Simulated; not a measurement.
# Calculations on Ba₄Sb₂O

## 1. A change

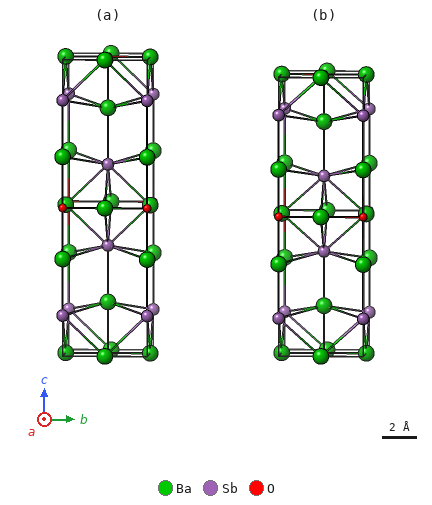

Left: a symmetric starting cell of Ba$_{4}$Sb$_{2}$O. Right: the same structure after one change, at the same scale. A ball-and-stick model of the conventional cell (2 times the calculation's cell), seen from a free direction. Lengths and directions refer to the drawn axes.

Theory: DFT PBE, scalar-relativistic, plane waves, PAW. Set-up: plane-wave cutoff 420 eV; k-point mesh 10 × 10 × 10; occupations gaussian; smearing width 0.05 eV; no spin polarisation.

What distinguishes the right structure from the left one?

Answer. The cell is strained by −5.9 % along c and +0.1 % across it (volume −5.8 %) and atoms are displaced by up to 0.05 Å (root mean square over those that move 0.04 Å) relative to the cell. No relaxation follows. The starting cell wasn't computed here and needn't be at equilibrium, so pressure and forces aren't due to the change alone.

How do the computed properties respond?

Answer. The pressure is 7.4 GPa (not all of it need come from the change, since the unchanged cell can be under pressure at this level too). The principal stresses (compression positive) are 9.2 GPa along c and 6.5 GPa across it. The largest forces, 0.38 eV/Å, act on 2 Sb atoms of the calculation's cell. The forces point partly back along the displacements (cosine −0.56). Among the bonded contacts that change: Ba–O 3.096 → 2.865 Å, Ba–Sb 3.422 → 3.291 Å, Ba–Sb 3.545 → 3.431 Å, Ba–Sb 3.674 → 3.666 Å. The space group stays I4/mmm (No. 139).

## 2. A change

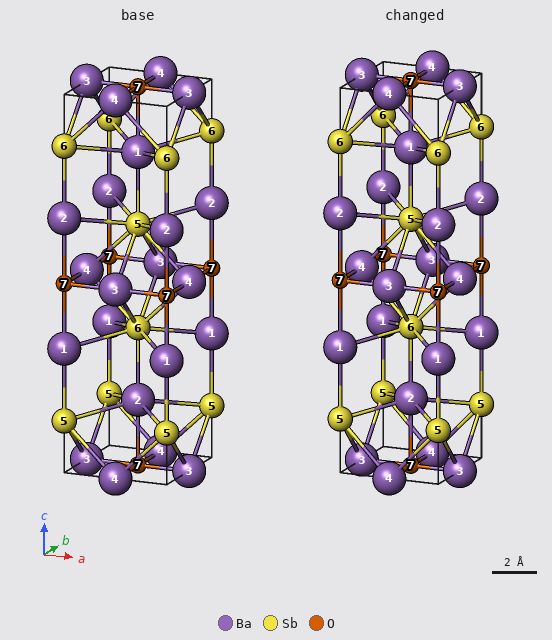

Left: a symmetric starting cell of Ba4Sb2O. Right: the same structure after one change, at the same scale. Style: ball-and-stick. Shown: the conventional cell (2 times the calculation's cell), slightly off an axis. Lengths and directions refer to the drawn axes.

The calculation used an electronic-structure code, DFT LDA, scalar-relativistic, plane waves, PAW. Set-up: plane-wave cutoff 420 eV; k-point mesh 10 × 10 × 10; occupations gaussian; smearing width 0.05 eV; no spin polarisation.

**What distinguishes the right structure from the left one?**

The cell is strained by +1.7 % along c and −4.3 % across it (volume −6.8 %) and atoms are displaced by up to 0.05 Å (root mean square over those that move 0.04 Å) relative to the cell: Ba1 0.03 Å along −c, Sb5 0.05 Å along +c. No relaxation follows. The starting cell wasn't computed here and needn't be at equilibrium, so pressure and forces aren't due to the change alone.

**And its effect?**

Near-neighbour distances before and after: Ba–Sb 3.674 → 3.520 Å, Ba–O 2.558 → 2.449 Å, Ba–O 3.096 → 3.178 Å, Ba–Sb 3.422 → 3.404 Å. The space group stays I4/mmm (No. 139). The pressure is 4.5 GPa (not all of it need come from the change, since the unchanged cell can be under pressure at this level too). The principal stresses (compression positive) are 1.0 GPa along c and 6.2 GPa across it. The largest forces, 0.076 eV/Å, act on Sb5 and Sb6; on Sb5 it points along −c. The forces point straight back along the displacements (cosine −0.98).

## 3. Distortion

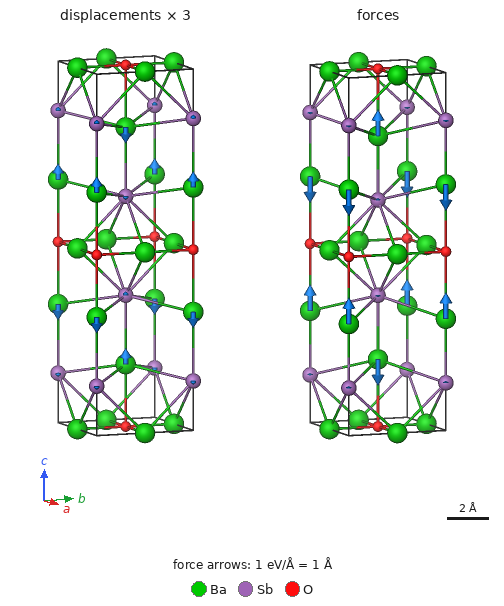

Left: a symmetric starting cell of Ba4Sb2O, with blue arrows for the displacements applied to it (without the part that the change of the cell carries along). Right: the displaced structure with the computed forces. Besides, the cell is strained by −1.0 % along c and +0.5 % across it (volume −0.1 %). Style: ball-and-stick. Shown: the conventional cell (2 times the calculation's cell), slightly off an axis. Lengths and directions refer to the drawn axes.

Computed with DFT PBE, scalar-relativistic, plane waves, PAW. Set-up: plane-wave cutoff 420 eV; k-point mesh 10 × 10 × 10; occupations gaussian; smearing width 0.05 eV; no spin polarisation.

Question: How do the forces relate to the distortion?

Answer: Atoms are displaced by up to 0.27 Å (root mean square over those that move 0.20 Å) relative to the cell. No relaxation follows. The starting cell wasn't computed here and needn't be at equilibrium, so pressure and forces aren't due to the change alone. The pressure is 4.5 GPa (not all of it need come from the change, since the unchanged cell can be under pressure at this level too). The principal stresses (compression positive) are 6.1 GPa along c and 3.7 GPa across it. The largest forces, 1.3 eV/Å, act on 2 Ba atoms of the calculation's cell. The forces point straight back along the displacements (cosine −0.99). Some distances before and after: Ba–Sb 3.422 → 3.181 Å, Ba–O 3.096 → 3.334 Å, Ba–Sb 3.674 → 3.761 Å, Ba–Sb 3.545 → 3.493 Å. The space group stays I4/mmm (No. 139).

Wall-clock times with 7 atoms in the input: LDA single point, 69 s; PBE single point (2 runs), 79 to 82 s each. They ran on one thread (processor not recorded). Each time covers all that its run computed. The program was a development build.
